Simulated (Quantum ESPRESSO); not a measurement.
# Energy of Re along an even scaling of the cell

System: Re (P6₃/mmc, 2 atoms in the cell).
Method: Kohn-Sham DFT of a periodic cell, PBEsol, PseudoDojo 0.4.1 SR PBEsol standard, no spin polarisation (Quantum ESPRESSO 7.5).

The 7 runs differ only in the geometry, by an even scaling of the cell at fixed fractional positions. The structure derives from an entry of the Crystallography Open Database.

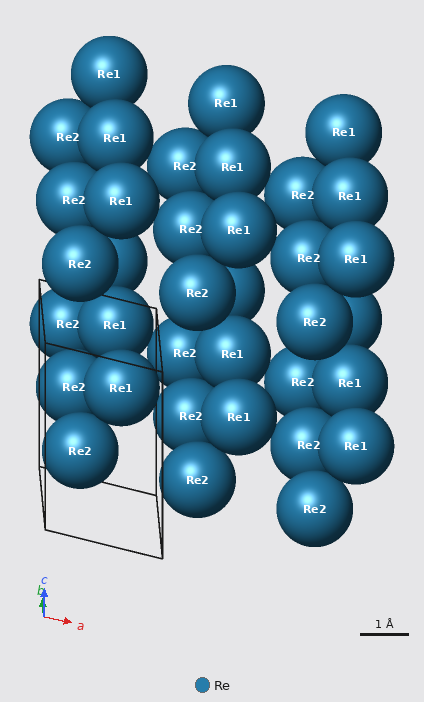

Figure 1. The structure of run 4 (spheres-only view of the cell of the calculation, repeated 3 × 3 × 2, seen at an oblique angle; atoms are numbered from 1 in the order of the input).

## Input of run 4
```
&CONTROL
  calculation = 'scf'
  prefix = 'pwscf'
  outdir = './tmp'
  pseudo_dir = './pseudo'
  tprnfor = .true.
  tstress = .true.
  disk_io = 'nowf'
/
&SYSTEM
  ibrav = 0
  nat = 2
  ntyp = 1
  ecutwfc = 72
  nbnd = 22
  occupations = 'smearing'
  smearing = 'fd'
  degauss = 0.00367493
/
&ELECTRONS
  conv_thr = 4d-10
  electron_maxstep = 120
  mixing_beta = 0.5
/
ATOMIC_SPECIES
Re   186.2070 Re.upf
CELL_PARAMETERS angstrom
   2.7608000000    0.0000000000    0.0000000000
  -1.3804000000    2.3909229348    0.0000000000
   0.0000000000    0.0000000000    4.4582000000
ATOMIC_POSITIONS crystal
Re     0.6666666667    0.3333333333    0.7500000000
Re     0.3333333333    0.6666666667    0.2500000000
K_POINTS automatic
11 11 6 0 0 0
```

Command:
```bash
OMP_NUM_THREADS=1 pw.x -in pw.in > pw.out
```

Run 5 differs from it as follows:
```diff
-   2.7608000000    0.0000000000    0.0000000000
-  -1.3804000000    2.3909229348    0.0000000000
-   0.0000000000    0.0000000000    4.4582000000
+   2.7790839766    0.0000000000    0.0000000000
+  -1.3895419883    2.4067573230    0.0000000000
+   0.0000000000    0.0000000000    4.4877253638
```

## Results, with one run withheld

```csv
run,volume per atom (Å³),"free energy per atom, from the lowest run given (meV)",pressure (GPa)
1,13.831,45.97,22.02
2,14.125,14.52,12.30
3,14.420,0.00,3.57
4,14.714,0.69,−4.27
5,15.008,?,?
6,15.303,41.56,−17.59
7,15.597,79.07,−23.22
```

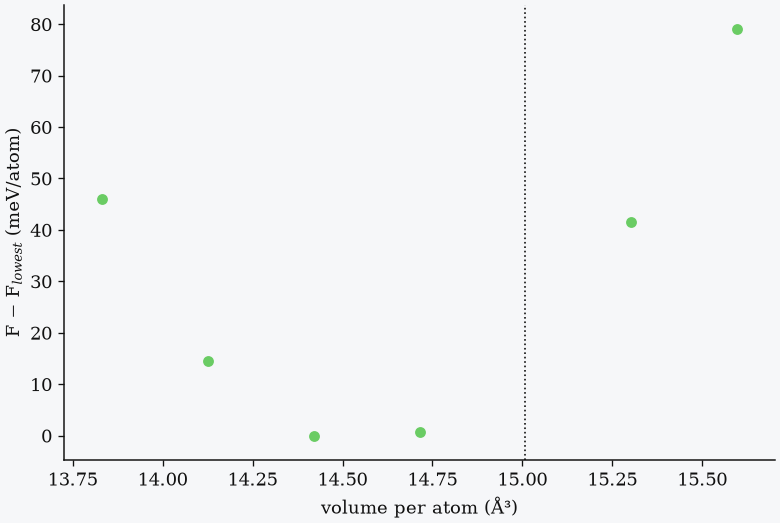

Figure 2. Free energy per atom of the runs given; the dotted line marks run 5.

What should run 5 give?

A cubic polynomial in V^(−2/3) (the Birch–Murnaghan form), fitted to the 6 runs given, misses them by at most 0.02 meV per atom. With x = V^(−2/3) − 0.16707 Å⁻², it reads F = −0.77631 − 1987.6 x + 1.409e+06 x² + 1.5249e+06 x³ (meV per atom). At run 5 it gives 14.97 meV per atom, and the run itself gives 15.02. The slope of the fit gives a pressure −dF/dV of −11.23 GPa there, and the run prints −11.29 GPa. The two needn't agree exactly: the fit is approximate, and the printed stress carries an error of its own. The fit has its minimum at 14.552 Å³ per atom, where V d²F/dV² gives 389 GPa. Cell shape and fractional positions are held, so this is the stiffness under even scaling; the relaxed bulk modulus wasn't computed.

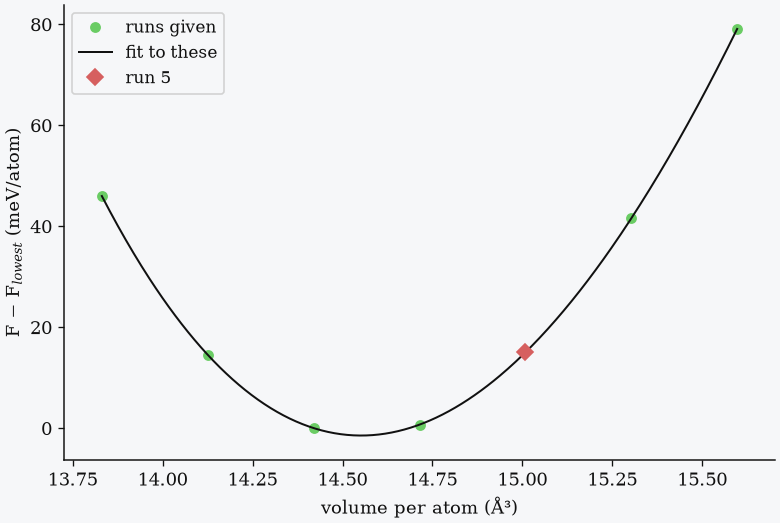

Figure 3. The fit and the withheld run.

## Some lines of the output (run 5)
```
[...]
     unit-cell volume          =     202.5615 (a.u.)^3
     number of k points=    64  Fermi-Dirac smearing, width (Ry)=  0.0037
     total energy              =    -347.12077735 Ry
     total energy              =    -347.13069059 Ry
     total energy              =    -347.13092886 Ry
     total energy              =    -347.13094278 Ry
     total energy              =    -347.13094450 Ry
     total energy              =    -347.13094465 Ry
     the Fermi energy is    23.4374 ev
!    total energy              =    -347.13094465 Ry
     The total energy is F=E-TS. E is the sum of the following terms:
     Computing stress (Cartesian axis) and pressure
          total   stress  (Ry/bohr**3)                   (kbar)     P=     -112.93
```

Notes: Spin–orbit coupling is left out, which matters for Re.

Time and hardware: 7 timed runs behind this (PBEsol single point; inputs of 2 atoms) needed 45 to 53 s of wall time each (median 48 s), on one thread of Intel Xeon Platinum 8259CL (Skylake/Cascade Lake). The hosts were shared, so the times are rough.
